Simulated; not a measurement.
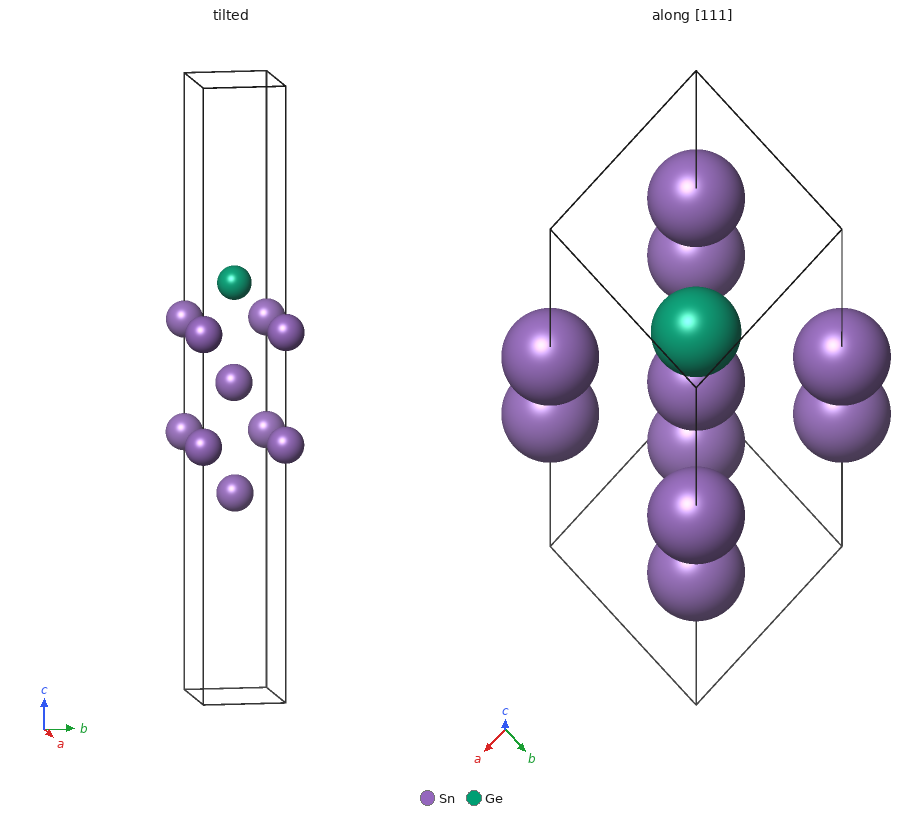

Spheres-only representation of a periodic structure, projected slightly off an axis and along [111]. One simulation cell is framed, with atoms on its boundary repeated. Cell: a = 3.414 Å, b = 3.414 Å, c = 25.862 Å, α = 90.00°, β = 90.00°, γ = 84.14°.

Caption:

- Its composition is Sn₄Ge.
- Content of the cell: 4 Sn, 1 Ge (Z = 1).

Provenance: a structure based on an entry of the Crystallography Open Database, from which, or from its relaxed cell, a slab was cut and an adsorbate added. The atoms were relaxed in a fixed cell with DFT PBEsol, scalar-relativistic, plane waves, PAW, but for two held in place.

Timing: the PBEsol relaxation behind this (5 atoms in its input) took 4 min of wall time on one thread of Arm Neoverse V1, with a peak memory of 0.63 GiB. The host was shared, and the program was a development build.
